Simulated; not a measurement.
# Single-point calculation, with input and output: SnO$_{2}$

- system: SnO$_{2}$ (6 atoms in the cell)
- method: DFT, LDA, plane waves, PAW, no spin polarisation

The structure derives from a Materials Project entry. Some settings of this run were made unusual or wrong on purpose.

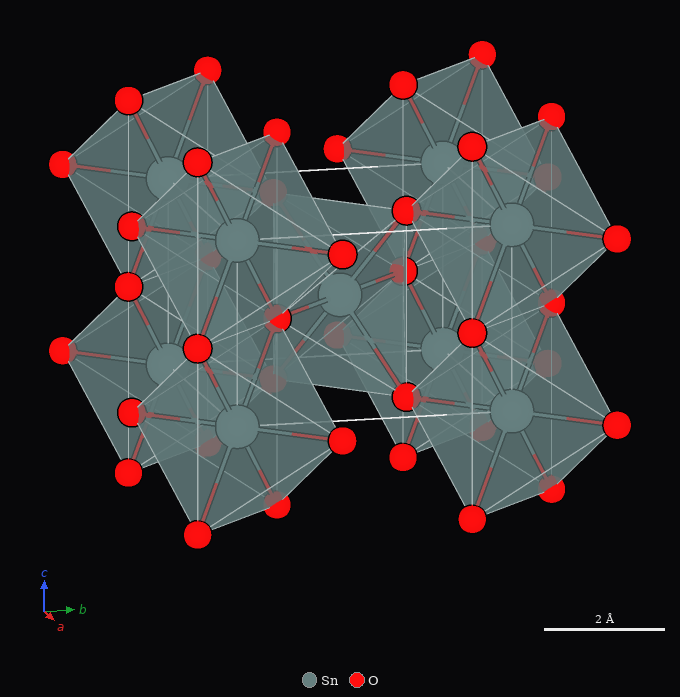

Figure 1. The structure as given in the input (polyhedral view of the cell of the calculation, seen slightly off an axis; polyhedra are completed across the faces of the cell). An atom can appear more than once, as a periodic image.

### Input file
```yaml
crystal:
  lattice:
    - [4.7212714454, 0.0, 0.0]
    - [0.0, 4.7242465024, 0.0]
    - [0.0, 0.0, 3.1900193932]
  atoms:
    - { symbol: Sn, position: [0.5, 0.5, 0.5] }
    - { symbol: Sn, position: [0.0, 0.0, 0.0] }
    - { symbol: O, position: [0.305566957, 0.30657213, 0.0] }
    - { symbol: O, position: [0.805566957, 0.19342787, 0.5] }
    - { symbol: O, position: [0.194433043, 0.80657213, 0.5] }
    - { symbol: O, position: [0.694433043, 0.69342787, 0.0] }
basis:
  ecutwfc: 420
kpoints:
  mp_grid: { grid: [6, 6, 8] }
hamiltonian:
  xc: lda
scf:
  occupations: { method: gaussian, width: 0.05 }
  convergence: { dr2_threshold: 1.0e-20 }
  max_iter: 80
output:
  forces: true
  eigenvalues: true
  stress: true
```

Run as:
```bash
dft run input.yaml --threads 2 --pin off --max-ram 5120MiB --backend cpu --events-out ev --progress --plain --runs-dir out
```

### The program's output
```
Engine: dft, aarch64-unknown-linux-gnu
Pseudopotentials: kind: paw
Pseudopotential: Sn, paw, valence charge 14, recommended cutoff 420 eV (normal), Sn.paw
Pseudopotential: O, paw, valence charge 6, recommended cutoff 420 eV (normal), O.paw
Functional definition: SPW92
  exchange = slater_x
  correlation = pw_c
Crystal: 6 atoms, lattice volume = 71.152 Å³
Basis set: ecut = 420 eV, 1411 PW (Γ)
Bands: 32, of which v1, the nominal top of the filled ones, is band 26 counted from 1 (25 counted from 0)
Symmetry: 8 space group operations
Space group: Pnnm (ITA 58), of the structure as read, at distance tolerance 4.1e-5 Å
k-points: 80 of 288
Non-local potential: Sn, projectors of the file, l = 0: 2, l = 1: 2, l = 2: 2, l = 3: 2
Non-local potential: O, projectors of the file, l = 0: 2, l = 1: 2, l = 2: 1
PAW form: soft (Blöchl's): semilocal exchange-correlation on the pseudo side does not see the compensation charge
PAW frozen core: Sn, regenerated for the run's functional, and the local potential with it (the file was generated under x = pbe(κ = 0.804, μ = 0.2195149727645171), c = pbe(β = 0.06672455060314922))
PAW frozen core: O, regenerated for the run's functional, and the local potential with it (the file was generated under x = pbe(κ = 0.804, μ = 0.2195149727645171), c = pbe(β = 0.06672455060314922))
PAW one-centre angular grid: Sn, 590 points (default); XC on 64 Gauss nodes
PAW one-centre angular grid: O, 110 points (default); XC on 64 Gauss nodes
Initial density: superposition of atomic densities (neutral atoms: chi_scale 0, normalization atom), corrected by the library's trained network
Initial wavefunctions: pseudopotential atomic-orbital guess
Functional: x = slater, c = lda
SCF iter   1: F=—  HF=-13980.426842 eV  |F-HF|=—  |Δ(HF+E_count)|=         —  Δρ=1.89e-2  dr2=2.10e-1  ethr=1.77e-3  ⟨swp⟩=6.0  Hψ=11194  notcnv=0  defer=7
preconditioner: auto → Resta (q_TF=auto, 2.589 Å⁻¹)  ε∞=3.7  [insulator: Δε(μ)=0.990 eV  Ē_g=19.442 eV  σ=0.050 eV  W_gap=1.00  n_scr=18 (ndim 8)  ℏωp=31.7 eV  f_vac=0.024  D(μ)=0.00/eV (n_scr^D=0)  ε∞_Penn≈3.7]
SCF iter   2: F=—  HF=-13980.365668 eV  |F-HF|=—  |Δ(HF+E_count)|=   6.12e-2  Δρ=4.93e-3  dr2=6.87e-3  ethr=4.05e-4  ⟨swp⟩=2.3  Hψ=4445  notcnv=0  defer=147
SCF iter   3: F=—  HF=-13980.363303 eV  |F-HF|=—  |Δ(HF+E_count)|=   2.36e-3  Δρ=2.12e-3  dr2=1.69e-3  ethr=1.32e-5  ⟨swp⟩=2.6  Hψ=4326  notcnv=0  defer=67
automatic band count: iteration 3 solves 31 bands in place of 32: the levels show a gap, and the empty bands left out lie too high to hold charge; the band table lists the bands solved (type scf.n_extra_bands for more)
SCF iter   4: F=—  HF=-13980.362756 eV  |F-HF|=—  |Δ(HF+E_count)|=   5.47e-4  Δρ=3.69e-4  dr2=7.05e-5  ethr=3.26e-6  ⟨swp⟩=2.0  Hψ=4319  notcnv=0  defer=67
SCF iter   5: F=—  HF=-13980.362751 eV  |F-HF|=—  |Δ(HF+E_count)|=   5.01e-6  Δρ=7.73e-5  dr2=3.02e-6  ethr=1.36e-7  ⟨swp⟩=1.6  Hψ=2890  notcnv=0  defer=67
SCF iter   6: F=—  HF=-13980.362752 eV  |F-HF|=—  |Δ(HF+E_count)|=   6.84e-7  Δρ=1.21e-5  dr2=9.32e-8  ethr=5.82e-9  ⟨swp⟩=2.2  Hψ=3521  notcnv=0  defer=67
SCF iter   7: F=—  HF=-13980.362752 eV  |F-HF|=—  |Δ(HF+E_count)|=   1.99e-8  Δρ=2.18e-6  dr2=2.25e-9  ethr=1.79e-10  ⟨swp⟩=2.2  Hψ=4061  notcnv=0  defer=67
SCF iter   8: F=—  HF=-13980.362752 eV  |F-HF|=—  |Δ(HF+E_count)|=  3.91e-10  Δρ=2.74e-7  dr2=6.22e-11  ethr=4.34e-12  ⟨swp⟩=2.7  Hψ=4160  notcnv=0  defer=67
SCF iter   9: F=—  HF=-13980.362752 eV  |F-HF|=—  |Δ(HF+E_count)|=  1.82e-12  Δρ=4.80e-8  dr2=1.23e-12  ethr=1.20e-13 (applied; sched 1.00e-12)  ⟨swp⟩=2.9  Hψ=4741  notcnv=0  defer=67
SCF iter  10: F=—  HF=-13980.362752 eV  |F-HF|=—  |Δ(HF+E_count)|=  3.64e-12  Δρ=6.77e-9  dr2=2.33e-14  ethr=2.37e-15 (applied; sched 1.00e-12)  ⟨swp⟩=2.6  Hψ=3485  notcnv=0  defer=67
SCF iter  11: F=—  HF=-13980.362752 eV  |F-HF|=—  |Δ(HF+E_count)|=  5.46e-12  Δρ=1.00e-9  dr2=3.00e-16  ethr=4.48e-17 (applied; sched 1.00e-12)  ⟨swp⟩=2.0  Hψ=3259  notcnv=0  defer=67
SCF iter  12: F=—  HF=-13980.362752 eV  |F-HF|=—  |Δ(HF+E_count)|=  1.82e-12  Δρ=1.79e-10  dr2=1.45e-17  ethr=9.19e-19 (applied; sched 1.00e-12)  ⟨swp⟩=2.0  Hψ=3620  notcnv=0  defer=67
SCF iter  13: F=—  HF=-13980.362752 eV  |F-HF|=—  |Δ(HF+E_count)|=  5.46e-12  Δρ=3.48e-11  dr2=6.81e-19  ethr=9.19e-19 (applied; sched 1.00e-12)  ⟨swp⟩=1.0  Hψ=2413  notcnv=0  defer=67
SCF iter  14: F=—  HF=-13980.362752 eV  |F-HF|=—  |Δ(HF+E_count)|=  3.64e-12  Δρ=6.96e-12  dr2=2.39e-20  ethr=9.19e-19 (applied; sched 1.00e-12)  ⟨swp⟩=1.0  Hψ=2413  notcnv=0  defer=67
SCF iter  15: F=-13980.362752 eV  HF=-13980.362752 eV  |F-HF|=0.00e0  |Δ(HF+E_count)|=    0.00e0  Δρ=2.55e-12  dr2=3.27e-21  ethr=1.00e-12  ⟨swp⟩=5.1  Hψ=4158  notcnv=0
SCF 1 converged in 15 iterations: F = -13980.362752 eV  dr2 = 3.27e-21
  greatest PAW one-centre occupation: 0.998 electrons in one spin orbital (limit 2), on the Sn atom at site 1 (counted from 0), in its partial waves of l = 2
```

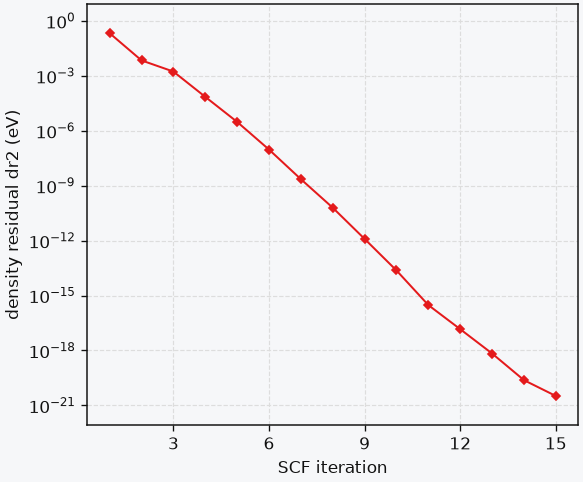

Figure 2. Convergence of the self-consistent field: density residual dr2 against the SCF iteration. The residual falls at every step.

```
SCF converged after 15 iterations
Free energy (F): -13980.362752 eV
Harris-Foulkes:  -13980.362752 eV  (|F-HF|=0.00e0)
Internal energy: -13980.362752 eV  (E = F + TS)
E sigma→0 (E₀):  -13980.362752 eV
Fermi energy:    9.825364 eV
--- Per-component energies (eV) ---
  E_band       = -127.215182
  E_kinetic    = 1081.631434
  E_local      = -2850.837425  (includes V_loc(G=0)·N_el)
  E_nonlocal   = 151.068551
  E_hartree    = 1475.150363
  E_xc         = -1042.092052
  E_vxc        = -564.546765  (∫ρ·V_xc dr)
  E_paw        = -8602.797962  (= ΣΔE_a)
  E_vpaw       = -894.841894  (= ΣTr[D̂ρ^β])
  E_aug_tail   = 0.010192  (compensation charges beyond the density's cutoff)
  E_ewald      = -4193.733334
  E_core_change = 1.237482  (= ΣΔE_core)
  E_smearing   = -0.000000  (= −TS)
  E_closure    = -0.000000  (closes the sum)
  Σ components = -13980.362752   (vs F -13980.362752, Δ=0.00e0)
--- Forces (eV/Å), atoms counted from 1 ---
  atom   1  Sn     0.00000000    -0.00000000     0.00000000
  atom   2  Sn     0.00000000    -0.00000000     0.00000000
  atom   3  O      0.00052165    -0.00188052     0.00000000
  atom   4  O      0.00052165     0.00188052     0.00000000
  atom   5  O     -0.00052165    -0.00188052    -0.00000000
  atom   6  O     -0.00052165     0.00188052     0.00000000
  max |Σ_I F_I| component: 3.47e-18 eV/Å
--- Stress (GPa, compression-positive) ---
       -0.019909      -0.000000       0.000000
       -0.000000      -0.030742       0.000000
        0.000000       0.000000       0.031984
  P = ⅓ Tr σ = -0.0062 GPa (-0.062 kbar)
--- Band table (eV; the first three rows and the last of 80) ---
  k-point 0: bands = ["-11.7767", "-11.0028", "-10.7206", "-10.7019", "-10.7017", "-10.6191", "-10.5598", "-10.4638", "-10.4431", "-10.4429", "-9.5561", "-7.5942", "-7.5931", "-5.7357", "0.9579", "5.0625", "5.0780", "5.1677", "6.0322", "7.1675", "7.3135", "7.9742", "7.9752", "8.4436", "8.4445", "9.2449", "10.4059", "15.1953", "15.3378", "15.3437", "19.3691"]
  k-point 1: bands = ["-11.7019", "-10.9109", "-10.8484", "-10.8483", "-10.6909", "-10.6326", "-10.5531", "-10.4650", "-10.4648", "-10.4644", "-9.4685", "-7.3475", "-7.3466", "-5.8558", "0.9332", "5.0483", "5.2097", "5.2241", "6.1375", "6.1471", "7.1951", "7.3861", "7.3877", "8.4783", "8.4795", "9.1083", "11.3691", "15.5182", "15.9950", "16.0008", "18.4243"]
  k-point 2: bands = ["-11.5058", "-11.1500", "-11.1499", "-10.7755", "-10.6150", "-10.6118", "-10.5353", "-10.5068", "-10.5066", "-10.4676", "-9.1611", "-6.8006", "-6.7999", "-6.2395", "0.9347", "4.5119", "4.9027", "5.5594", "5.5671", "6.3483", "6.3551", "6.4432", "6.7108", "8.3752", "8.3783", "8.7214", "12.9651", "15.9973", "17.4318", "17.4363", "17.8332"]
  k-point 79: bands = ["-11.5068", "-11.5068", "-11.0454", "-11.0454", "-10.5635", "-10.5635", "-10.4837", "-10.4837", "-10.4454", "-10.4454", "-7.5362", "-7.5362", "-6.1628", "-6.1628", "1.0511", "1.0511", "4.0883", "4.0883", "6.6200", "6.6200", "6.8120", "6.8120", "8.2605", "8.2605", "8.3990", "8.3990", "13.9514", "13.9514", "17.9090", "17.9090", "20.0201"]
```

### Outcome

- outcome: converged
- space group (tolerance 0.01 Å): P4₂/mnm (136)
- electrons treated: 52
- free energy: −13980.3628 eV
- Fermi energy: 9.825 eV
- gap on the k-point mesh: 1.16 eV
- pressure: −0.01 GPa
- largest force (length of the vector): 0.002 eV/Å
- hardware: 2 threads of Arm Neoverse V2, 24 GiB of memory available, shared host
- wall time: 6.4 s (CPU time 13 s)
- peak memory: 0.41 GiB

### Remarks

This input holds a deliberate fault: an extremely tight threshold (`scf.convergence.dr2_threshold`). The threshold was met all the same, at the cost of more iterations.
